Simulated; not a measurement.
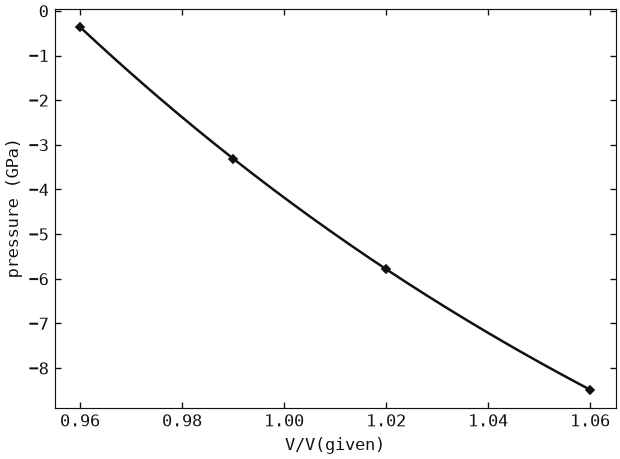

How it was computed, with an electronic-structure code: periodic Kohn-Sham DFT of a crystal at fixed atoms, scaled to the stated factor times the given cell; pressure positive in compression. Level: LDA.

```csv
setting,value
method,frozen-core PAW
relativity,scalar
k mesh,8×8×8
occupations,Fermi–Dirac
smearing width,0.02 eV
wave cutoff,420 eV
PAW set,soft_2
```

Cell as given: a = 3.634 Å, b = 3.634 Å, c = 3.634 Å, α = 60.00°, β = 60.00°, γ = 60.00°; 2 atoms.

Pressure against V/V(given) for SrO, space group Fm-3m (No. 225).

V(given) is 16.97 Å³/atom.

The pressure falls from −0.362 GPa at V/V(given) 0.96 to −8.485 GPa at 1.06.

Limits of the calculation: PAW files made with PBE; the volumes run don't bracket the minimum of the energy, so any equilibrium value is extrapolated.

Input of one of the runs behind the figure:
```
crystal:
  lattice:
    - [0.0, 2.586819039, 2.586819039]
    - [2.586819039, 0.0, 2.586819039]
    - [2.586819039, 2.586819039, 0.0]
  atoms:
    - { symbol: Sr, position: [0.0, 0.0, 0.0] }
    - { symbol: O, position: [0.5, 0.5, 0.5] }
kpoints:
  mp_grid: { grid: [8, 8, 8] }
scf:
  occupations: { method: fermi_dirac, width: 0.02 }
hamiltonian:
  xc: lda
  pseudopotentials: { kind: paw }
output:
  forces: true
  stress: true
  eigenvalues: true
  efg: { contact_densities: true }
  write_density: true
  write_potential: true
  elf: true
  volumetric_format: npy
```

Launched with:
```bash
dft run input.yaml --threads 1 --pin off --max-ram 3072MiB --backend cpu --events-out ev --progress --plain --runs-dir out
```

Run times: 4 timed runs behind this (inputs of 2 atoms) took 1.5 to 1.8 s of wall time each, on one thread of Intel Xeon Platinum 8488C (Sapphire Rapids). The hosts were shared, so the times are rough. The program was a development build.
